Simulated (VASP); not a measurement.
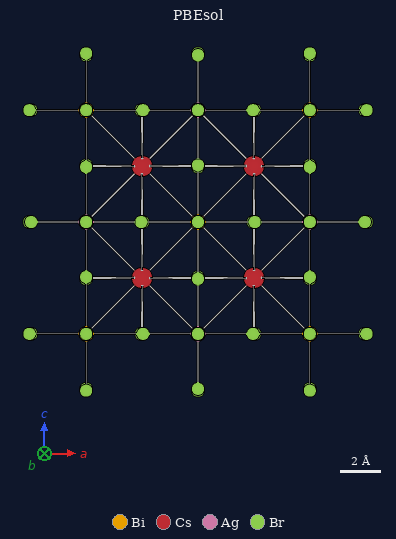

A crystal of Cs$_{2}$AgBiBr$_{6}$ (set up in Fm-3m), relaxed (cell and atoms) with several functionals. The picture shows the result with PBEsol. A ball-and-stick model of the conventional cell (4 times the calculation's cell), seen along the b axis. Lengths and directions refer to the drawn axes.

Computed with VASP 6.6.1: VASP PAW PBE potentials, recommended; VASP PAW LDA potentials, recommended (each functional with its own set). (plane-wave cutoff 600 eV; k-point mesh 3 × 3 × 3; occupations fermi-dirac; smearing width 0.05 eV; no spin polarisation)

```tsv
functional	volume (Å³/atom)	a (Å)
PBEsol	35.028	11.190
PBE	37.799	11.477
BLYP	40.847	11.778
RPBE	?	?
LDA	33.330	11.006
optB88-vdW	36.318	11.326
PW91	37.687	11.466
revPBE	40.317	11.727
AM05	36.164	11.310
```

Estimate the missing row from the others, and compare with the calculation.

With RPBE the volume is the largest of the series, above BLYP (40.847). The calculation gives 41.056 Å³/atom (a = 11.798 Å). In order of volume: LDA < PBEsol < AM05 < optB88-vdW < PW91 < PBE < revPBE < BLYP < RPBE; the spread is 23.2 %.

Timing: 9 timed runs behind this (inputs of 10 atoms) needed 5.7 to 36 min of wall time each (median 12 min), on one MPI rank of Intel Xeon 6975P-C (Granite Rapids). For example: LDA cell relaxation, 5.7 min; optB88-vdW cell relaxation, 36 min. Each time covers all that its run computed. The hosts were shared with other jobs, which can slow a run.
